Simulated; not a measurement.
# Geometry relaxation of AlP

The run: geometry relaxation of AlP (F-43m, 2 atoms in the cell). Method and program: DFT PBE+D3(BJ), scalar-relativistic, plane waves, PAW, PAW set soft_1, no spin polarisation.

The structure derives from an entry of the Crystallography Open Database. Figures and captions count atoms from 1; the log counts them from 0 in places.

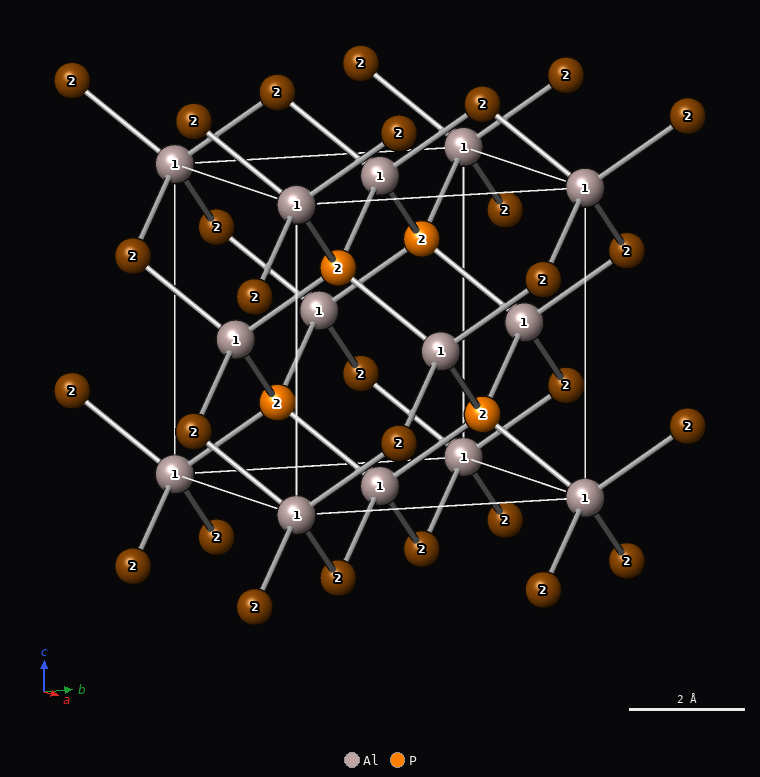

The structure as given in the input (ball-and-stick view of the cell 4 times as large as that of the calculation, set on its symmetry axes, seen slightly off an axis; neighbours outside the cell are drawn fainter; atoms are numbered from 1 in the order of the input). An atom can appear more than once, as a periodic image. Near neighbours in the periodic cell (some may lie outside the picture): Al has 4 P at 2.36 Å; P has 4 Al at 2.36 Å.

Input file:
```yaml
crystal:
  lattice:
    - [0.0, 2.7255, 2.7255]
    - [2.7255, 0.0, 2.7255]
    - [2.7255, 2.7255, 0.0]
  atoms:
    - { symbol: Al, position: [0.0, 0.0, 0.0] }
    - { symbol: P, position: [0.75, 0.75, 0.75] }
basis:
  ecutwfc: 420
kpoints:
  mp_grid: { grid: [8, 8, 8] }
hamiltonian:
  xc: pbe
  pseudopotentials: { kind: paw, paw: { folder: soft_1 } }
  dispersion: d3bj
scf:
  occupations: { method: gaussian, width: 0.02 }
output:
  forces: true
  stress: true
  eigenvalues: true
relax:
  adjacent_minimum: "off"
  f_tol: 0.005
  max_steps: 80
  cell: { stress_tol: 0.05 }
```

Command:
```bash
dft run input.yaml --threads 1 --pin off --max-ram 3072MiB --backend cpu --events-out ev --progress --plain --runs-dir out
```

Output:
```
Engine: dft, aarch64-unknown-linux-gnu
Pseudopotentials: kind: paw
Pseudopotential: Al, paw, valence charge 3, recommended cutoff 420 eV (normal), [file]
Pseudopotential: P, paw, valence charge 5, recommended cutoff 420 eV (normal), [file]
Functional definition: PBE
  parameter kappa = 0.804
  parameter beta = 0.06672455060314922
  exchange = pbe_x(kappa = kappa, mu = beta*pi^2/3)
  correlation = pbe_c(beta = beta)
Crystal: 2 atoms, lattice volume = 40.492 Å³
Basis set: ecut = 420 eV, 749 PW (Γ), exchange–correlation on 54×54×54 points (8 copies of the dense FFT grid, shifted against one another)
Bands: 8, of which v1, the nominal top of the filled ones, is band 4 counted from 1 (3 counted from 0)
Symmetry: 24 space group operations
Space group: F-43m (ITA 216), of the structure as read, at distance tolerance 3.4e-5 Å
k-points: 29 of 512 (time reversal used)
Non-local potential: Al, projectors of the file, l = 0: 2, l = 1: 2, l = 2: 1
Non-local potential: P, projectors of the file, l = 0: 2, l = 1: 2, l = 2: 1
PAW form: soft (Blöchl's): semilocal exchange-correlation on the pseudo side does not see the compensation charge
PAW one-centre angular grid: Al, 110 points (default); XC on 64 Gauss nodes
PAW one-centre angular grid: P, 110 points (default); XC on 64 Gauss nodes
Initial density: superposition of atomic densities (chi_scale 0.1, normalization cell, long waves kept (reshape's long-wave potential 0.00 eV rms))
Initial wavefunctions: pseudopotential atomic-orbital guess
Functional: x = pbe(κ = 0.804, μ = 0.2195149727645171), c = pbe(β = 0.06672455060314922)
SCF iter   1: F=—  HF=-1295.333800 eV  |F-HF|=—  |Δ(HF+E_count)|=         —  Δρ=4.50e-2  dr2=1.06e0  ethr=3.10e-3  ⟨swp⟩=6.4  Hψ=2296  notcnv=0
preconditioner: auto → none  [insulator: Δε(μ)=2.145 eV  Ē_g=10.246 eV  σ=0.020 eV  W_gap=1.00  n_scr=8 (ndim 8)  ℏωp=16.5 eV  f_vac=0.000  D(μ)=0.00/eV (n_scr^D=0)  ε∞_Penn≈3.6]
SCF iter   2: F=—  HF=-1295.070140 eV  |F-HF|=—  |Δ(HF+E_count)|=   2.64e-1  Δρ=1.90e-2  dr2=1.02e-1  ethr=3.10e-3  ⟨swp⟩=3.3  Hψ=738  notcnv=0
SCF iter   3: F=—  HF=-1295.055221 eV  |F-HF|=—  |Δ(HF+E_count)|=   1.49e-2  Δρ=6.34e-3  dr2=1.30e-2  ethr=1.28e-3  ⟨swp⟩=2.0  Hψ=327  notcnv=0
SCF iter   4: F=—  HF=-1295.053995 eV  |F-HF|=—  |Δ(HF+E_count)|=   1.23e-3  Δρ=5.01e-4  dr2=8.80e-5  ethr=1.62e-4  ⟨swp⟩=3.0  Hψ=421  notcnv=0
SCF iter   5: F=—  HF=-1295.054054 eV  |F-HF|=—  |Δ(HF+E_count)|=   5.90e-5  Δρ=6.22e-5  dr2=1.21e-6  ethr=1.10e-6  ⟨swp⟩=2.2  Hψ=338  notcnv=0
SCF iter   6: F=-1295.054055 eV  HF=-1295.054055 eV  |F-HF|=1.28e-8  |Δ(HF+E_count)|=   1.03e-6  Δρ=1.49e-5  dr2=5.22e-8  ethr=1.25e-9  ⟨swp⟩=7.9  Hψ=1535  notcnv=0
SCF 1 converged in 6 iterations: F = -1295.054055 eV  dr2 = 5.22e-8
  greatest PAW one-centre occupation: 0.774 electrons in one spin orbital (limit 2), on the P atom at site 1 (counted from 0), in its partial waves of l = 0
relax step   1: F+E_penalty+E_count = -1295.05405521 eV  Δ(F+E_penalty+E_count) = +0.000e0 eV  max|allowed force component| = 1.295e-16 eV/Å  Δτ_max = 0.0000 Å  P = +0.043 GPa  Ω = 40.492 Å³  (6 SCF iters, dr2 threshold 1.00e-7 eV, accepted)
Initial density: handed on by an earlier stage of this run
Initial wavefunctions: pseudopotential atomic-orbital guess (no wavefunctions were taken with the density)
iter 1 solved again at ethr=4.93e-7 eV; its pass at ethr=3.10e-3 eV (dr2=3.94e-5 eV) is discarded
SCF iter   1: F=—  HF=-1295.054036 eV  |F-HF|=—  |Δ(HF+E_count)|=         —  Δρ=1.65e-5  dr2=6.10e-8  ethr=4.93e-7  ⟨swp⟩=3.4  Hψ=3054  notcnv=0
eigensolver tolerance schedule: the retry pair's looser diagonalisation over-reported the residual by 645.35 of it (diagonalisation noise at 0.11 of the residual, at the tolerance the schedule requests for it); recorded, not acted on — ethr = c·dr2/N_el stays at c = 1.0e-1
preconditioner: auto → none  [insulator: Δε(μ)=1.571 eV  Ē_g=10.002 eV  σ=0.020 eV  W_gap=1.00  n_scr=8 (ndim 8)  ℏωp=16.5 eV  f_vac=0.000  D(μ)=0.00/eV (n_scr^D=0)  ε∞_Penn≈3.7]
SCF iter   2: F=—  HF=-1295.054055 eV  |F-HF|=—  |Δ(HF+E_count)|=   1.96e-5  Δρ=6.40e-6  dr2=8.06e-9  ethr=7.62e-10  ⟨swp⟩=2.8  Hψ=377  notcnv=0
SCF iter   3: F=—  HF=-1295.054055 eV  |F-HF|=—  |Δ(HF+E_count)|=   8.15e-9  Δρ=1.61e-6  dr2=6.64e-10  ethr=1.01e-10  ⟨swp⟩=2.4  Hψ=334  notcnv=0
SCF iter   4: F=-1295.054055 eV  HF=-1295.054055 eV  |F-HF|=1.14e-12  |Δ(HF+E_count)|=  8.46e-10  Δρ=1.97e-7  dr2=1.89e-11  ethr=1.00e-12  ⟨swp⟩=6.0  Hψ=1457  notcnv=0
SCF 2 converged in 4 iterations: F = -1295.054055 eV  dr2 = 1.89e-11
relax step   2: F+E_penalty+E_count = -1295.05405522 eV  Δ(F+E_penalty+E_count) = -8.752e-9 eV  max|allowed force component| = 1.480e-16 eV/Å  Δτ_max = 0.0000 Å  P = +0.043 GPa  Ω = 40.492 Å³  stress off target by 4.31e-2 GPa  SCF on the basis re-selected at this cell (its energy is not comparable with the rows above)  (4 SCF iters)
```

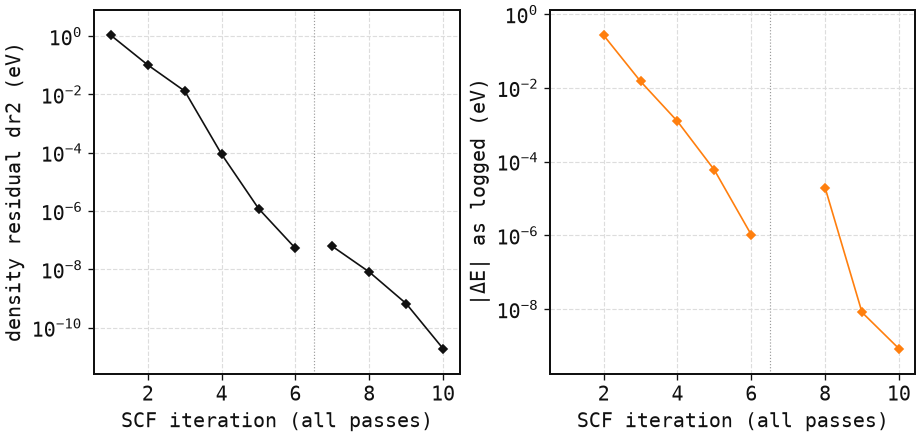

Convergence of the self-consistent field: density residual dr2 and size of the energy change against the SCF iteration. The dotted lines part the SCF passes of the relaxation: geometry steps, rejected trials and re-solves on a re-selected basis. The passes take 6 and 4 iterations.

```
basis re-selected at this cell: Δ(F+E_penalty+E_count) = -8.752e-9 eV, ΔP = -0.000 GPa vs the last step (what re-selecting the basis moved, of the pressure what is left beyond the Pulay correction that the steps carried, after the strain that the cell walked since its last selection, with what the two solves' SCF thresholds leave and, on support functions, any second-order correction that the steps lacked; it is no measure of the basis error at this ecutwfc). This SCF's stress stands 4.31e-2 GPa from its target on what of the cell is left free (relax.cell.stress_tol is 5.00e-2 GPa) and its largest allowed force component is 1.48e-16 eV/Å (relax.f_tol is 5.00e-3 eV/Å): within both
SCF converged after 4 iterations
Free energy (F): -1295.054055 eV
Harris-Foulkes:  -1295.054055 eV  (|F-HF|=1.14e-12)
Internal energy: -1295.054055 eV  (E = F + TS)
E sigma→0 (E₀):  -1295.054055 eV
Fermi energy:    5.866089 eV
--- Per-component energies (eV) ---
  E_band       = 5.035750
  E_kinetic    = 92.393105
  E_local      = -78.013429  (includes V_loc(G=0)·N_el)
  E_nonlocal   = 42.678550
  E_hartree    = 24.990596
  E_xc         = -111.038603
  E_vxc        = -90.706929  (∫ρ·V_xc dr)
  E_paw        = -1027.770748  (= ΣΔE_a)
  E_vpaw       = -11.296756  (= ΣTr[D̂ρ^β])
  E_aug_tail   = -0.000002  (compensation charges beyond the density's cutoff)
  E_ewald      = -237.673915
  E_disp       = -0.619609  (pairwise vdW)
  E_smearing   = -0.000000  (= −TS)
  E_closure    = 0.000000  (closes the sum)
  Σ components = -1295.054055   (vs F -1295.054055, Δ=0.00e0)
--- Forces (eV/Å), atoms counted from 1 ---
  atom   1  Al    -0.00000000     0.00000000     0.00000000
  atom   2  P      0.00000000    -0.00000000     0.00000000
  max |Σ_I F_I| component: 3.70e-17 eV/Å
--- Stress (GPa, compression-positive) ---
        0.043091       0.000000       0.000000
        0.000000       0.043091       0.000000
       -0.000000       0.000000       0.043091
  P = ⅓ Tr σ = 0.0431 GPa (0.431 kbar)
--- Band table (eV; the first three rows and the last of 29) ---
  k-point 0: bands = ["-6.4458", "5.0804", "5.0804", "5.0804", "8.4313", "9.6508", "9.6508", "9.6508"]
  k-point 1: bands = ["-6.2726", "3.8579", "4.9321", "4.9321", "8.8271", "9.9343", "9.9343", "10.1953"]
  k-point 2: bands = ["-5.7851", "1.9021", "4.6377", "4.6377", "8.4327", "10.2362", "10.2362", "12.0493"]
  k-point 28: bands = ["-4.0393", "0.1552", "1.8954", "2.2574", "9.4001", "11.0455", "11.2189", "11.4769"]
--- Relaxed structure (1 steps of the walk, 1 accepted, 1 SCFs on fresh bases) ---
  F+E_penalty+E_count = -1295.05405522 eV   max|allowed force component| = 1.480e-16 eV/Å   (the final SCF, on the basis selected at the relaxed cell)
  cell:  # Å, volume = 40.4919 Å³
    - [0.0, 2.7255, 2.7255]
    - [2.7255, 0.0, 2.7255]
    - [2.7255, 2.7255, 0.0]
  atoms:
    - { symbol: Al, position: [0.0, 0.0, 0.0] }
    - { symbol: P, position: [0.7499999999999999, 0.7499999999999999, 0.7499999999999999] }
```

Trajectory as extended XYZ (Å, eV, eV/Å), 2 frames, from step=1 to step=2:
```
2
Lattice="0.0000 2.7255 2.7255 2.7255 0.0000 2.7255 2.7255 2.7255 0.0000" Properties=species:S:1:pos:R:3:forces:R:3 step=1 energy=-1295.05406 pressure_GPa=0.04
Al    0.0000    0.0000    0.0000    0.0000   0.0000   0.0000
P     4.0883    4.0883    4.0883    0.0000   0.0000   0.0000
2
Lattice="0.0000 2.7255 2.7255 2.7255 0.0000 2.7255 2.7255 2.7255 0.0000" Properties=species:S:1:pos:R:3:forces:R:3 step=2 energy=-1295.05406 pressure_GPa=0.04
Al    0.0000    0.0000    0.0000    0.0000   0.0000   0.0000
P     4.0883    4.0883    4.0883    0.0000   0.0000   0.0000
```

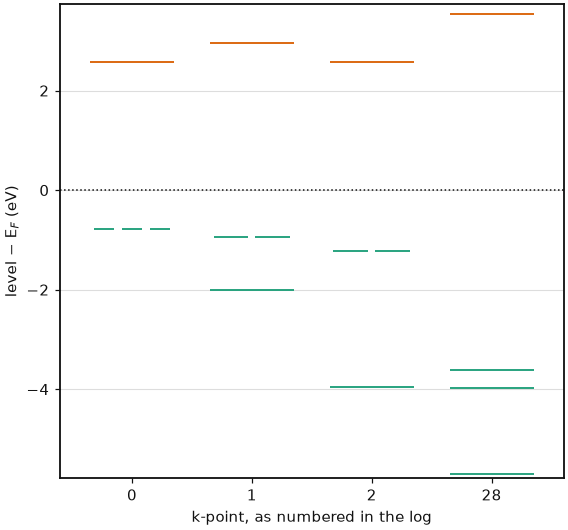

Kohn–Sham levels near the Fermi level (dotted) at the few k-points that the log prints; levels within 0.02 eV of each other stand side by side. Among these points the highest filled and lowest empty levels are 3.35 eV apart; the gap on the full mesh, 1.57 eV, has an edge at a point that isn't printed.

Summary:

```tsv
quantity	value
outcome	converged
space group (tolerance 0.01 Å)	F-43m (216)
electrons treated	8
free energy	−1295.0541 eV
Fermi energy	5.866 eV
gap on the k-point mesh	1.57 eV
pressure	0.04 GPa
final volume	40.49 Å³
largest force (length of the vector) at the end	under 0.001 eV/Å
final cell	a = 3.854 Å, b = 3.854 Å, c = 3.854 Å, α = 60.00°, β = 60.00°, γ = 60.00°
hardware	1 thread of Arm Neoverse V1, 24 GiB of memory available, shared host
wall time	3.1 s
peak memory	0.28 GiB
```
